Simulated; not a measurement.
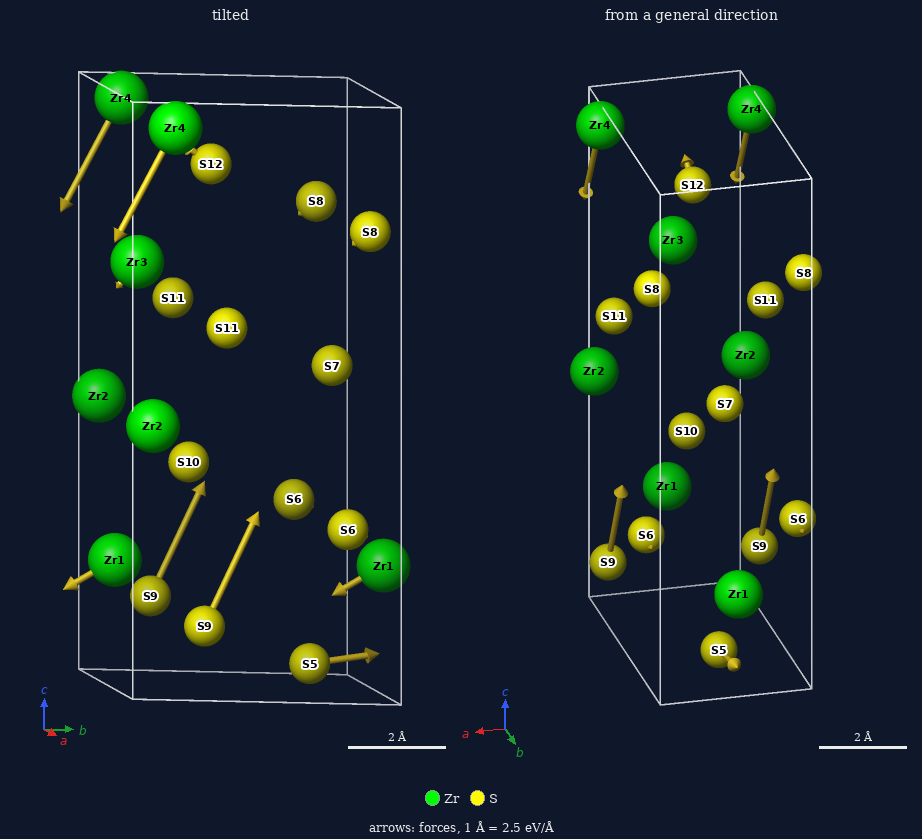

Crystal structure, spheres-only style, seen slightly off an axis and from a general direction. The outline marks the cell (the run's own, in a reduced setting). The arrows are the computed forces on the atoms.

System: ZrS$_{2}$. Method used: DFT PBEsol, scalar-relativistic, plane waves, PAW. It ran with a kinetic-energy cutoff of 420 eV, k-points about 0.25 Å⁻¹ apart, Gaussian smearing of 0.05 eV, no spin polarisation.

Is the structure at a minimum of the energy?

No. The atoms still feel forces of up to about 5.6 eV/Å, far above a usual threshold of 0.01 to 0.03 eV/Å.

Its origin is a structure as deposited in the Crystallography Open Database. The cell was then strained or its atoms displaced on purpose. It went into a calculation with the program.

A run of the PBEsol single point behind this (12 atoms in its input) took 37 s (wall time) on 2 threads of Arm Neoverse V1, with a peak memory of 0.7 GiB. The host was shared with other jobs. The program was a development build.
